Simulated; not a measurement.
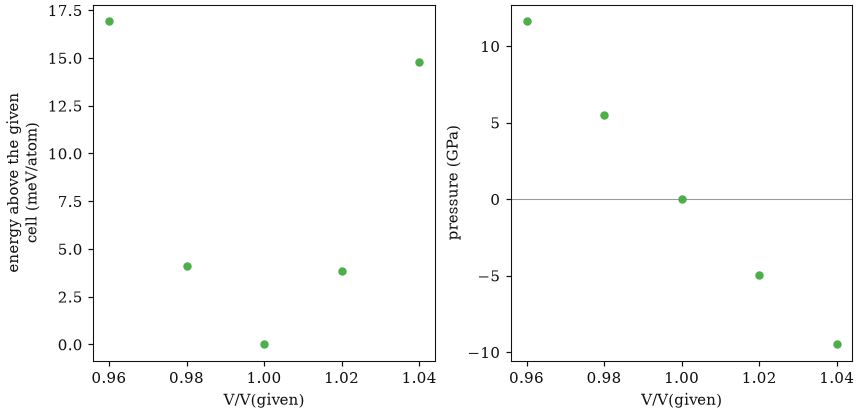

Plotted: energy above the given cell and pressure against V/V(given) for Hf₂CN, space group R-3m (No. 166).

Cell as given: a = 5.622 Å, b = 5.622 Å, c = 5.622 Å, α = 33.50°, β = 33.50°, γ = 33.50°; 4 atoms.

Computed with an electronic-structure code: plane-wave density functional theory, PAW datasets, Gaussian smearing 0.05 eV: equation of state, the given zero-pressure cell scaled in volume with shape and atoms relaxed (as far as symmetry leaves them free). Level: r2SCAN, no spin polarisation. The state reached is without moments.

exact exchange fraction 0; fraction rule fixed; exchange screening 0 1/Å; wave cutoff 500 eV; k mesh 8×8×8.

V(given) is 12.06 Å³/atom.

> At which V/V(given) is the energy above the given cell least?

The lowest computed point is at V/V(given) 1.00 (0.00 meV/atom).

> Read off the course of the pressure.

It falls from 11.66 GPa at V/V(given) 0.96 to −9.50 GPa at 1.04, and changes sign near 1.00.

Caveats: no spin-orbit coupling, which matters for these elements.

The computed values:

```csv
V/V(given),energy above the given cell (meV/atom),pressure (GPa)
0.96,16.95,11.66
0.98,4.09,5.53
1.00,0.00,0.00
1.02,3.83,-4.99
1.04,14.80,-9.50
```

Time and hardware: 5 of the runs behind this (r2SCAN fixed-volume relaxation; inputs of 4 atoms) took 19 to 29 s of wall time each (median 20 s), on 4 threads of Arm Neoverse V1. Launch command: `dft run input.yaml --threads 4 --pin off --max-ram 8192MiB --backend cpu --events-out ev --progress --plain --runs-dir out`. The hosts were shared with other jobs. The program was a development build.
